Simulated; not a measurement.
```cif
data_structure
_symmetry_space_group_name_H-M 'P 1'
_symmetry_Int_Tables_number 1
_cell_length_a 4.8738
_cell_length_b 4.8738
_cell_length_c 3.3107
_cell_angle_alpha 90.000
_cell_angle_beta 90.000
_cell_angle_gamma 90.000
_cell_volume 78.64
loop_
_atom_site_label
_atom_site_type_symbol
_atom_site_fract_x
_atom_site_fract_y
_atom_site_fract_z
_atom_site_occupancy
Mn1 Mn 0.00000 0.00000 0.00000 1
Mn2 Mn 0.50000 0.50000 0.50000 1
F1 F 0.30530 0.30530 0.00000 1
F2 F 0.19470 0.80530 0.50000 1
F3 F 0.69470 0.69470 0.00000 1
F4 F 0.80530 0.19470 0.50000 1
```

Space group P4₂/mnm; spin-polarised.

All numbers below come from an electronic-structure code, DFT HSE06, scalar-relativistic, plane waves, PAW.

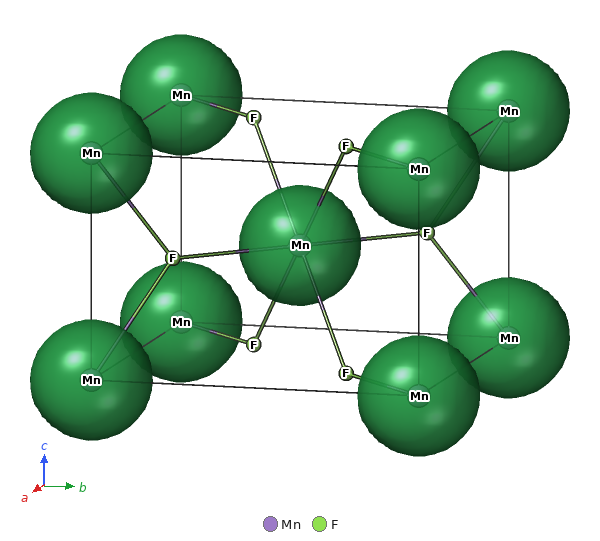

MnF2. Isosurface of the spin density at +0.3 e/Å³ (green), seen slightly off an axis. Sticks mark near contacts.

The density is the valence pseudo-density of a PAW calculation; it isn't the true density close to the nuclei.

**Where is the spin, and how is it ordered?**

The largest spin moments sit on Mn: +4.3 μB (×2) in one cell of 6 atoms, with smaller moments on other sites: F (up to +0.08 μB): parallel main moments (a ferromagnetic arrangement) in this solution. The cell of the calculation (6 atoms) carries 10.0 μB of net spin moment.

The HSE06 single point behind this (6 atoms in its input) took 32 s on 8 threads of Intel Xeon Platinum 8488C (Sapphire Rapids), with a peak memory of 1.7 GiB. The command was `dft run input.yaml --threads 8 --pin off --max-ram 18432MiB --backend cpu --events-out ev --progress --plain --runs-dir out`. The host was shared with other jobs. The program was a development build.
